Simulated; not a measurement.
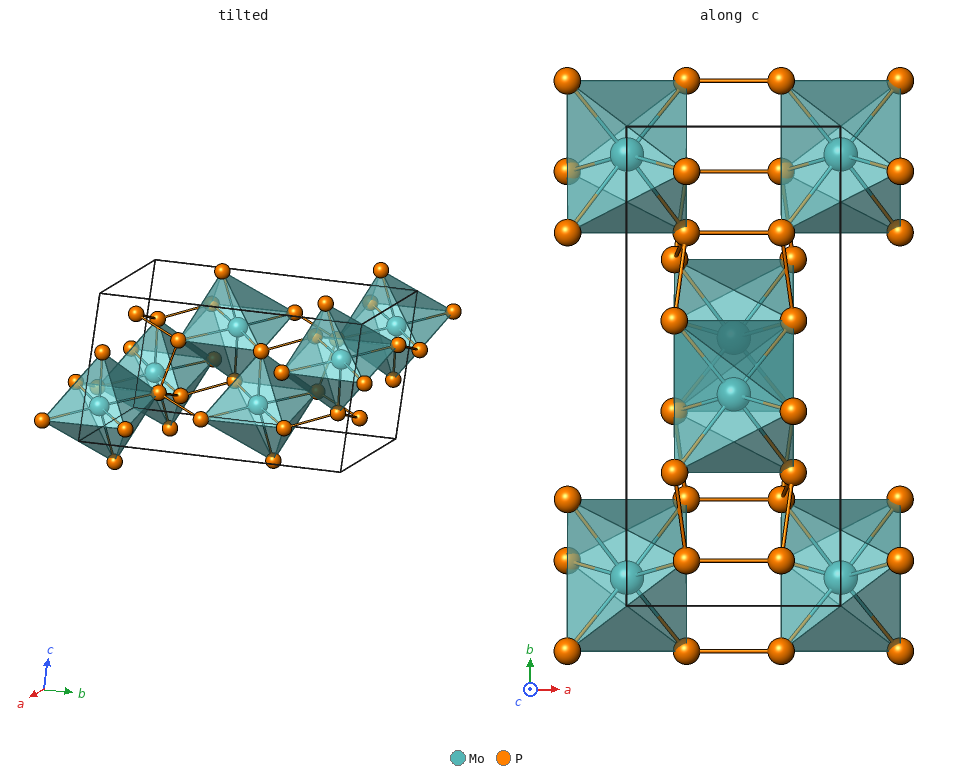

A polyhedral rendering, viewed slightly off an axis and along the c axis. The wireframe shows the conventional unit cell. Some neighbours outside the box are added. Cell: a = 5.34 Å, b = 11.21 Å, c = 5.86 Å, α = 90.00°, β = 110.69°, γ = 90.00°.

The structure comes from a structure as deposited in the Crystallography Open Database. Earlier steps of the study may have refined or changed the cell and positions. The program was used for an electronic-structure calculation on it.

Question: In words:

Answer: The stoichiometry is MoP$_{4}$. It belongs to space group C2/c (No. 15) and has a base-centred monoclinic lattice. There are 20 atoms in the cell: 4 Mo, 16 P. The polyhedra are MoP6 octahedra; they share edges. About every Mo there are six P in a distorted octahedral arrangement at about 2.4 to 2.5 Å. P takes two kinds of site: 8f with two Mo and two P (about 2.4 to 2.5 Å to Mo, 2.2 Å to P); 8f with three P and one Mo in a distorted tetrahedral arrangement (about 2.2 Å to P, 2.5 Å to Mo). Some metal-metal contacts may not be counted. The bonds build a three-dimensional framework.

Computational set-up: DFT LDA, scalar-relativistic, plane waves, PAW, a basis cut at 420 eV, k-points about 0.17 Å⁻¹ apart, Gaussian smearing of 0.1 eV, no spin polarisation.

Question: Metal, semiconductor or insulator?

Answer: No gap: in this calculation bands cross the Fermi level.

Question: What does a Bader analysis give?

Answer: Mo +0.69 e; P -0.26 to -0.08 e.

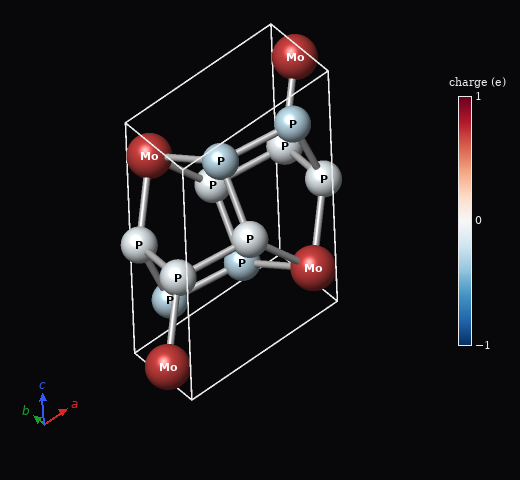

The atoms coloured by those charges. The run's cell of 10 atoms is drawn in a reduced setting, so axes and origin can differ from the first picture.

Question: Is the structure relaxed at this level of theory?

Answer: No. The largest force is 0.19 eV/Å, on P. The pressure is -6.4 GPa, so the cell would contract.

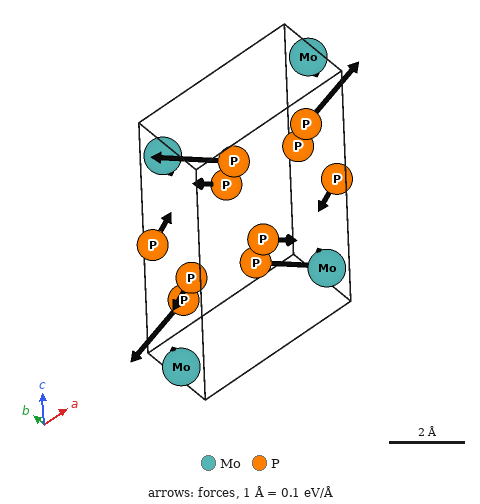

The forces as arrows. The run's cell of 10 atoms is drawn in a reduced setting, so axes and origin can differ from the first picture.

The LDA single point behind this (10 atoms in its input) took 3.7 min on 2 threads of Arm Neoverse V2. Command: `dft run input.yaml --threads 2 --pin off --max-ram 5120MiB --backend cpu --events-out ev --progress --plain --runs-dir out`. The host was shared, and the program was a development build.
